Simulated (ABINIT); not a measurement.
Electronic-structure run, with input and output: Bi (part 4 of 4)

Continued. System: Bi (Im-3m, 1 atom in the cell). Method: Kohn-Sham DFT of a periodic cell, HCTH407, spin-orbit coupling, JTH PAW PBE v2.0, no spin polarisation (ABINIT 10.8.3); cutoff 598.65 eV, 9×9×9 k-mesh, fermi-dirac of 0.05 eV. The structure derives from a Materials Project entry.

Geometry of the input (Å; fractional positions):
```
-1.9814  1.9814  1.9814
1.9814  -1.9814  1.9814
1.9814  1.9814  -1.9814
Bi 0.0000  0.0000  0.0000
```

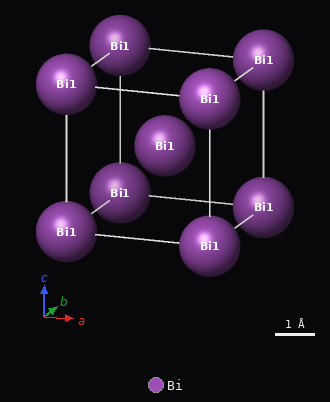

*The structure (spheres-only view of the cell 2 times as large as that of the calculation, set on its symmetry axes, seen slightly off an axis; atoms are numbered from 1 in the order of the input).*

## Output, continued
```
--- !ResultsGS
iteration_state: {dtset: 2, }
comment   : Summary of ground state results
lattice_vectors:
- [ -3.7443610,   3.7443610,   3.7443610, ]
- [  3.7443610,  -3.7443610,   3.7443610, ]
- [  3.7443610,   3.7443610,  -3.7443610, ]
lattice_lengths: [   6.48542,    6.48542,    6.48542, ]
lattice_angles: [109.471, 109.471, 109.471, ] # degrees, (23, 13, 12)
lattice_volume:   2.0998736E+02
convergence: {deltae:  0.000E+00, res2:  0.000E+00, residm:  9.954E-12, diffor:  0.000E+00, }
etotal    :  -7.28055323E+01
entropy   :   0.00000000E+00
fermie    :   2.80117564E-01
cartesian_stress_tensor: null
pressure_GPa: null
xred      :
- [  0.0000E+00,   0.0000E+00,   0.0000E+00, Bi]
cartesian_forces: null
force_length_stats: {min: null, max: null, mean: null, }
...

 Integrated electronic density in atomic spheres:
 ------------------------------------------------
 Atom  Sphere_radius  Integrated_density
    1        2.41231         12.25032778

================================================================================

 ----iterations are completed or convergence reached----

 Mean square residual over all n,k,spin=   55.817E-13; max=  99.542E-13
 reduced coordinates (array xred) for    1 atoms
       0.000000000000      0.000000000000      0.000000000000

 cartesian coordinates (angstrom) at end:
    1      0.00000000000000     0.00000000000000     0.00000000000000
 length scales=  1.000000000000  1.000000000000  1.000000000000 bohr
              =  0.529177210544  0.529177210544  0.529177210544 angstroms
 Eigenvalues (   eV  ) for nkpt=  30  k points:
 kpt#   1, nband= 36, wtk=  1.00000, kpt=  0.0000  0.0000  0.0000 (reduced coord)
 -17.64757  -17.64757  -17.64757  -17.64757  -14.69322  -14.69322  -14.61350  -14.61350
 -14.61350  -14.61350   -5.69475   -5.69475   10.22520   10.22520   13.99148   13.99148
  13.99148   13.99148   16.85378   16.85378   18.50467   18.50467   18.50467   18.50467
  18.50467   18.50467   19.48370   19.48370   19.48370   19.48370   19.87807   19.87807
  20.64478   20.64478   20.64478   20.64478
 kpt#   2, nband= 36, wtk=  1.00000, kpt=  0.0714 -0.0714  0.0714 (reduced coord)
 -17.64532  -17.64532  -17.64402  -17.64402  -14.68496  -14.68496  -14.61428  -14.61428
 -14.61010  -14.61010   -5.51131   -5.51131    9.66388    9.66388   12.61543   12.61543
  13.32201   13.32201   17.11722   17.11722   17.82306   17.82306   18.04090   18.04090
  18.19728   18.19728   19.72889   19.72889   20.95861   20.95861   21.37595   21.37595
  21.49886   21.49886   22.35811   22.35811
 kpt#   3, nband= 36, wtk=  1.00000, kpt=  0.1429 -0.1429  0.1429 (reduced coord)
 -17.63905  -17.63905  -17.63477  -17.63477  -14.66109  -14.66109  -14.61615  -14.61615
 -14.60300  -14.60300   -4.96984   -4.96984    8.32999    8.32999   10.70311   10.70311
  11.79396   11.79396   15.38142   15.38142   17.87761   17.87761   18.35694   18.35694
  19.46045   19.46045   20.03570   20.03570   23.18225   23.18225   23.94459   23.94459
  23.99222   23.99222   25.14906   25.14906
 kpt#   4, nband= 36, wtk=  1.00000, kpt=  0.2143 -0.2143  0.2143 (reduced coord)
 -17.63004  -17.63004  -17.62319  -17.62319  -14.62602  -14.62602  -14.61638  -14.61638
 -14.59851  -14.59851   -4.10518   -4.10518    6.88343    6.88343    9.01692    9.01692
  10.14123   10.14123   13.93546   13.93546   18.68351   18.68351   19.39640   19.39640
  20.43603   20.43603   20.54652   20.54652   22.01012   22.01012   26.50886   26.50886
  26.85238   26.85238   28.28062   28.30042
 kpt#   5, nband= 36, wtk=  1.00000, kpt=  0.2857 -0.2857  0.2857 (reduced coord)
 -17.62012  -17.62012  -17.61303  -17.61303  -14.62050  -14.62050  -14.60084  -14.60084
 -14.57880  -14.57880   -3.00518   -3.00518    5.73062    5.73062    7.66596    7.66596
   8.69784    8.69784   12.81986   12.81986   18.33849   18.33849   20.16103   20.16103
  20.91334   20.91334   21.28330   21.28330   21.66792   21.66792   29.33827   29.33827
  29.58731   29.58731   31.44961   31.44987
 kpt#   6, nband= 36, wtk=  1.00000, kpt=  0.3571 -0.3571  0.3571 (reduced coord)
 -17.61128  -17.61128  -17.60656  -17.60656  -14.62060  -14.62060  -14.60863  -14.60863
 -14.53564  -14.53564   -1.85916   -1.85916    5.02158    5.02158    6.78318    6.78318
   7.59776    7.59776   12.03266   12.03266   15.12793   15.12793   21.80846   21.80846
  22.18178   22.18178   22.80309   22.80309   23.16208   23.16208   31.00949   31.00949
  31.21869   31.21869   31.84394   31.84395
 kpt#   7, nband= 36, wtk=  1.00000, kpt=  0.4286 -0.4286  0.4286 (reduced coord)
 -17.60523  -17.60523  -17.60374  -17.60374  -14.62024  -14.62024  -14.61669  -14.61669
 -14.50373  -14.50373   -0.98249   -0.98249    4.71047    4.71047    6.54191    6.54191
   6.91141    6.91141   11.56526   11.56526   12.54083   12.54083   23.14485   23.14485
  23.54566   23.54566   24.81420   24.81420   24.92424   24.92424   29.89022   29.89022
  30.06853   30.06853   30.38704   30.38705
 kpt#   8, nband= 36, wtk=  1.00000, kpt=  0.5000 -0.5000  0.5000 (reduced coord)
 -17.60308  -17.60308  -17.60308  -17.60308  -14.62001  -14.62001  -14.62001  -14.62001
 -14.49191  -14.49191   -0.66232   -0.66232    4.62415    4.62415    6.67823    6.67823
   6.67823    6.67823   11.41039   11.41039   11.41039   11.41039   23.63605   23.63605
  24.49219   24.49219   26.10370   26.10370   26.10370   26.10370   28.98028   28.98028
  28.98028   28.98028   29.30819   29.30819
 kpt#   9, nband= 36, wtk=  1.00000, kpt=  0.4000 -0.4000  0.5000 (reduced coord)
 -17.60610  -17.60610  -17.60274  -17.60274  -14.62375  -14.62375  -14.61330  -14.61330
 -14.50319  -14.50319   -0.94994   -0.94994    4.62443    4.62443    6.45611    6.45611
   7.01788    7.01788   11.83206   11.83206   12.28165   12.28165   22.73306   22.73306
  23.40487   23.40487   24.92659   24.92659   26.04051   26.04051   29.06092   29.06093
  29.56201   29.56201   30.82184   30.82188
 kpt#  10, nband= 36, wtk=  1.00000, kpt=  0.3000 -0.3000  0.5000 (reduced coord)
 -17.61440  -17.61440  -17.60204  -17.60204  -14.63377  -14.63377  -14.59731  -14.59731
 -14.52961  -14.52961   -1.56708   -1.56708    4.13547    4.13547    6.69681    6.69681
   7.92240    7.92240   13.09973   13.09973   14.28411   14.28411   20.29243   20.29243
  20.76748   20.76748   25.13531   25.13531   26.69260   26.69260   29.04404   29.04404
  29.63771   29.63771   33.27614   33.28507
 kpt#  11, nband= 36, wtk=  1.00000, kpt=  0.2000 -0.2000  0.5000 (reduced coord)
 -17.62550  -17.62550  -17.60158  -17.60158  -14.64768  -14.64768  -14.59013  -14.59013
 -14.54564  -14.54564   -2.16558   -2.16558    3.38196    3.38196    7.54170    7.54170
   9.15079    9.15079   15.00154   15.00154   16.82378   16.82378   17.91037   17.91037
  18.26613   18.26613   25.93155   25.93155   27.79533   27.79533   29.03001   29.03001
  29.52033   29.52033   30.36781   30.36807
 kpt#  12, nband= 36, wtk=  1.00000, kpt=  0.1000 -0.1000  0.5000 (reduced coord)
 -17.63518  -17.63518  -17.60155  -17.60155  -14.66188  -14.66188  -14.60180  -14.60180
 -14.53622  -14.53622   -2.56785   -2.56785    2.83564    2.83564    8.49798    8.49798
  10.53863   10.53863   14.94352   14.94352   16.31397   16.31397   18.38167   18.38167
  19.64037   19.64037   26.41864   26.41864   26.99716   26.99716   27.06872   27.06872
  29.03205   29.03210   29.46991   29.47772
 kpt#  13, nband= 36, wtk=  1.00000, kpt=  0.0000  0.0000  0.5000 (reduced coord)
 -17.63904  -17.63904  -17.60163  -17.60163  -14.66835  -14.66835  -14.60726  -14.60726
 -14.53011  -14.53011   -2.70736   -2.70736    2.64253    2.64253    8.97313    8.97313
  11.49812   11.49812   13.81593   13.81593   15.51176   15.51176   20.15952   20.15952
  21.69348   21.69348   24.33183   24.33183   24.81555   24.81555   27.36138   27.36138
  29.03550   29.03550   29.84865   29.85557
 kpt#  14, nband= 36, wtk=  1.00000, kpt=  0.0000  0.0000  0.4000 (reduced coord)
 -17.63976  -17.63976  -17.60571  -17.60571  -14.66533  -14.66533  -14.61176  -14.61176
 -14.53992  -14.53992   -3.21458   -3.21458    3.50769    3.50769    9.19730    9.19730
  11.66326   11.66326   13.99212   13.99212   15.64444   15.64444   19.65789   19.65789
  21.18423   21.18423   25.13044   25.13044   25.53584   25.53584   26.34922   26.34922
  27.43197   27.43197   28.27970   28.28137
 kpt#  15, nband= 36, wtk=  1.00000, kpt=  0.0000  0.0000  0.3000 (reduced coord)
 -17.64174  -17.64174  -17.61671  -17.61671  -14.66068  -14.66068  -14.62169  -14.62169
 -14.56385  -14.56385   -4.16056   -4.16056    5.48224    5.48224    9.84920    9.84920
  12.13648   12.13648   14.53523   14.53523   16.04491   16.04491   18.79225   18.79225
  20.38021   20.38021   24.12311   24.12311   24.95030   24.95030   25.12281   25.12281
  25.84815   25.84815   27.00735   27.00763
 kpt#  16, nband= 36, wtk=  1.00000, kpt=  0.0000  0.0000  0.2000 (reduced coord)
 -17.64437  -17.64437  -17.63091  -17.63091  -14.66874  -14.66874  -14.62330  -14.62330
 -14.58954  -14.58954   -4.98687   -4.98687    7.79807    7.79807   10.91152   10.91152
  12.84184   12.84184   15.48768   15.48768   16.71795   16.71795   18.22687   18.22687
  19.59469   19.59469   21.91045   21.91045   22.40080   22.40080   22.74994   22.74994
  23.55461   23.55461   26.24865   26.24865
 kpt#  17, nband= 36, wtk=  1.00000, kpt=  0.0000  0.0000  0.1000 (reduced coord)
 -17.64665  -17.64665  -17.64287  -17.64287  -14.68555  -14.68555  -14.61674  -14.61674
 -14.60729  -14.60729   -5.51509   -5.51509    9.62041    9.62041   12.54180   12.54180
  13.60312   13.60312   16.88943   16.88943   17.65326   17.65326   18.20557   18.20557
  18.36000   18.36000   20.28590   20.28590   20.42542   20.42542   20.86991   20.86991
  21.59179   21.59179   22.62317   22.62317
 kpt#  18, nband= 36, wtk=  1.00000, kpt=  0.0000  0.0000  0.0000 (reduced coord)
 -17.64757  -17.64757  -17.64757  -17.64757  -14.69322  -14.69322  -14.61350  -14.61350
 -14.61350  -14.61350   -5.69475   -5.69475   10.22520   10.22520   13.99148   13.99148
  13.99148   13.99148   16.85378   16.85378   18.50467   18.50467   18.50467   18.50467
  18.50467   18.50467   19.48370   19.48370   19.48370   19.48370   19.87807   19.87807
  20.64478   20.64478   20.64478   20.64478
 kpt#  19, nband= 36, wtk=  1.00000, kpt=  0.0417  0.0417  0.0417 (reduced coord)
 -17.64684  -17.64684  -17.64249  -17.64249  -14.68538  -14.68538  -14.61745  -14.61745
 -14.60635  -14.60635   -5.50767   -5.50767    9.58573    9.58573   12.51522   12.51522
  13.53330   13.53330   17.27346   17.27346   17.46369   17.46369   17.90000   17.90000
  18.69772   18.69772   19.95365   19.95365   20.30909   20.30909   20.88857   20.88857
  22.26245   22.26245   22.37113   22.37113
 kpt#  20, nband= 36, wtk=  1.00000, kpt=  0.0833  0.0833  0.0833 (reduced coord)
 -17.64450  -17.64450  -17.63032  -17.63032  -14.66805  -14.66805  -14.62612  -14.62612
 -14.58624  -14.58624   -4.95894   -4.95894    7.78978    7.78978   10.73958   10.73958
  12.05394   12.05394   16.73689   16.73689   17.47637   17.47637   18.63057   18.63057
  19.27596   19.27596   20.38681   20.38681   20.71012   20.71012   24.16789   24.16789
  25.36910   25.36910   25.46037   25.46037
 kpt#  21, nband= 36, wtk=  1.00000, kpt=  0.1250  0.1250  0.1250 (reduced coord)
 -17.64018  -17.64018  -17.61760  -17.61760  -14.65087  -14.65087  -14.63191  -14.63191
 -14.56249  -14.56249   -4.10620   -4.10620    5.81102    5.81102    9.05520    9.05520
  10.20676   10.20676   17.32087   17.32087   18.54752   18.54752   19.37872   19.37872
  20.23676   20.23676   21.05742   21.05742   21.33024   21.33024   27.74423   27.74433
  28.10289   28.10642   28.72156   28.72849
 kpt#  22, nband= 36, wtk=  1.00000, kpt=  0.1667  0.1667  0.1667 (reduced coord)
 -17.63368  -17.63368  -17.60998  -17.60998  -14.63719  -14.63719  -14.62778  -14.62778
 -14.55211  -14.55211   -3.12385   -3.12385    4.40778    4.40778    7.48921    7.48921
   8.48729    8.48729   18.57478   18.57478   20.18804   20.18804   20.46672   20.46672
  21.57488   21.57488   22.01003   22.01003   22.22145   22.22145   26.66882   26.66882
  27.79171   27.79171   27.94040   27.94040
 kpt#  23, nband= 36, wtk=  1.00000, kpt=  0.2083  0.2083  0.2083 (reduced coord)
 -17.62542  -17.62542  -17.61001  -17.61001  -14.62705  -14.62705  -14.61187  -14.61187
 -14.56412  -14.56412   -2.39007   -2.39007    4.04648    4.04648    6.23977    6.23977
   7.05399    7.05399   20.05597   20.05597   22.00786   22.00786   22.09869   22.09869
  23.26355   23.26355   23.28010   23.28010   23.40184   23.40184   25.55532   25.55532
  26.71646   26.71646   26.75565   26.75565
 kpt#  24, nband= 36, wtk=  1.00000, kpt=  0.2500  0.2500  0.2500 (reduced coord)
 -17.61662  -17.61662  -17.61662  -17.61662  -14.62165  -14.62165  -14.58929  -14.58929
 -14.58929  -14.58929   -2.18685   -2.18685    4.41202    4.41202    5.97575    5.97575
   5.97575    5.97575   20.99746   20.99746   23.45718   23.45718   23.45718   23.45718
  24.75165   24.75165   24.77777   24.77777   24.77777   24.77777   24.90892   24.90892
  25.33219   25.33219   25.33219   25.33219
 kpt#  25, nband= 36, wtk=  1.00000, kpt=  0.2917  0.1250  0.2917 (reduced coord)
 -17.62493  -17.62493  -17.60891  -17.60891  -14.63351  -14.63351  -14.59642  -14.59642
 -14.57007  -14.57007   -2.24388   -2.24388    4.10517    4.10517    5.29390    5.29390
   7.75889    7.75889   19.24940   19.24940   21.29354   21.29354   21.60547   21.60547
  23.75251   23.75251   24.12023   24.12023   24.39864   24.39864   26.53514   26.53515
  26.85286   26.85289   26.94154   26.94169
 kpt#  26, nband= 36, wtk=  1.00000, kpt=  0.3333  0.0000  0.3333 (reduced coord)
 -17.62850  -17.62850  -17.60365  -17.60365  -14.64804  -14.64804  -14.58306  -14.58306
 -14.56371  -14.56371   -2.22136   -2.22136    3.88733    3.88733    5.02892    5.02892
  10.12816   10.12816   16.37127   16.37127   18.47529   18.47529   18.76069   18.76069
  23.61294   23.61294   23.85946   23.85946   24.30617   24.30617   28.62543   28.62543
  28.85600   28.85600   29.36881   29.36882
 kpt#  27, nband= 36, wtk=  1.00000, kpt=  0.3750 -0.1250  0.3750 (reduced coord)
 -17.62422  -17.62422  -17.60137  -17.60137  -14.64756  -14.64756  -14.57331  -14.57331
 -14.56036  -14.56036   -1.98124   -1.98124    3.98258    3.98258    5.17103    5.17103
  10.67951   10.67951   15.83403   15.83403   15.99083   15.99083   16.12648   16.12648
  23.61627   23.61627   23.96028   23.96028   24.49572   24.49572   30.15731   30.15731
  30.41459   30.41459   31.58204   31.58217
 kpt#  28, nband= 36, wtk=  1.00000, kpt=  0.4167 -0.2500  0.4167 (reduced coord)
 -17.61490  -17.61490  -17.60147  -17.60147  -14.63630  -14.63630  -14.59325  -14.59325
 -14.53105  -14.53105   -1.51465   -1.51465    4.31864    4.31864    5.65920    5.65920
   8.76415    8.76415   13.64929   13.64929   13.85255   13.85255   18.85802   18.85802
  23.70808   23.70808   24.38675   24.38675   24.99579   24.99579   30.30245   30.30245
  30.46873   30.46873   31.27267   31.27268
 kpt#  29, nband= 36, wtk=  1.00000, kpt=  0.4583 -0.3750  0.4583 (reduced coord)
 -17.60639  -17.60639  -17.60252  -17.60252  -14.62464  -14.62464  -14.61228  -14.61228
 -14.50355  -14.50355   -0.95204   -0.95204    4.61881    4.61881    6.31559    6.31559
   7.15704    7.15704   12.04040   12.04040   12.12806   12.12806   22.31427   22.31427
  23.91027   23.91027   25.04604   25.04604   25.68587   25.68587   29.54421   29.54421
  29.57538   29.57538   30.21847   30.21847
 kpt#  30, nband= 36, wtk=  1.00000, kpt=  0.5000 -0.5000  0.5000 (reduced coord)
 -17.60308  -17.60308  -17.60308  -17.60308  -14.62001  -14.62001  -14.62001  -14.62001
 -14.49191  -14.49191   -0.66232   -0.66232    4.62415    4.62415    6.67823    6.67823
   6.67823    6.67823   11.41039   11.41039   11.41039   11.41039   23.63605   23.63605
  24.49219   24.49219   26.10370   26.10370   26.10370   26.10370   28.98028   28.98028
  28.98028   28.98028   29.30819   29.30819

== END DATASET(S) ==============================================================
================================================================================

 -outvars: echo values of variables after computation  --------
            acell      1.0000000000E+00  1.0000000000E+00  1.0000000000E+00 Bohr
           etotal1    -7.2805532273E+01
            fcart1    -0.0000000000E+00 -0.0000000000E+00 -0.0000000000E+00
            rprim     -3.7443610401E+00  3.7443610401E+00  3.7443610401E+00
                       3.7443610401E+00 -3.7443610401E+00  3.7443610401E+00
                       3.7443610401E+00  3.7443610401E+00 -3.7443610401E+00
           strten1    -1.2519777405E-04 -1.2519777405E-04 -1.2519777405E-04
                       0.0000000000E+00  0.0000000000E+00  0.0000000000E+00
 Calculation completed.
```

## Results in brief

| quantity | value |
| --- | --- |
| outcome | converged |
| space group (tolerance 0.01 Å) | Im-3m (229) |
| electrons treated | 15 |
| free energy | −1981.1395 eV |
| Fermi energy | 7.622 eV |
| gap on the k-point mesh | none (metallic) |
| pressure | 3.68 GPa |
| largest force (length of the vector) | under 0.001 eV/Å |
| wall time | 3 min |
| peak memory | 0.13 GiB |

Hardware used: one thread of Arm Neoverse V1. The host was shared with other jobs.
